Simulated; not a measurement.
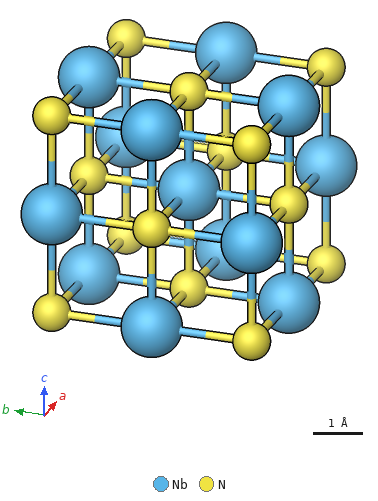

Phonons of a crystal of NbN relaxed at 6 GPa, at the zone centre. A ball-and-stick model of the conventional cell (4 times the calculation's cell), seen from a free direction. Lengths and directions refer to the drawn axes.

Method: DFT PBE, scalar-relativistic, plane waves, PAW.

The input:
```yaml
crystal:
  lattice:
    - [0.0, 2.1977277065, 2.1977277065]
    - [2.1977277065, 0.0, 2.1977277065]
    - [2.1977277065, 2.1977277065, 0.0]
  atoms:
    - { symbol: Nb, position: [0.5, 0.5, 0.5] }
    - { symbol: "N", position: [0.0, 0.0, 0.0] }
basis:
  ecutwfc: 420
kpoints:
  mp_grid: { grid: [16, 16, 16] }
hamiltonian:
  xc: pbe
scf:
  occupations: { method: fermi_dirac, width: 0.15 }
output:
  eigenvalues: true
phonons:
  method: dfpt
  eigenvectors: true
```

Launched with:
```bash
dft run input.yaml --threads 1 --pin off --max-ram 3072MiB --backend cpu --events-out ev --progress --plain --runs-dir out
```

The frequencies depend somewhat on the k-mesh and the smearing.

Give the spectrum at this point.

Answer. The calculation's cell holds 2 atoms, so there are 3 optical modes, in 1 level. The optical modes span T₁u. No level is unstable.

```json
{"level": "1", "symmetry": "T₁u", "frequency (cm⁻¹)": "400", "activity": "infrared-active"}
```

In this calculation the crystal has no gap, so free carriers would screen its infrared response.

The displacement patterns (one member of each degenerate set):

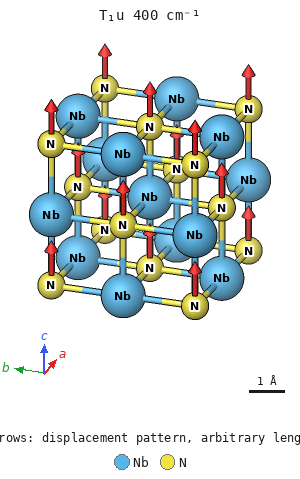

Cost: the PBE phonon run behind this took 68 s of wall time on one thread of Intel Xeon at 2.5 GHz (Skylake/Cascade Lake), with a peak memory of 0.63 GiB. The host was shared with other jobs. The program was a development build.
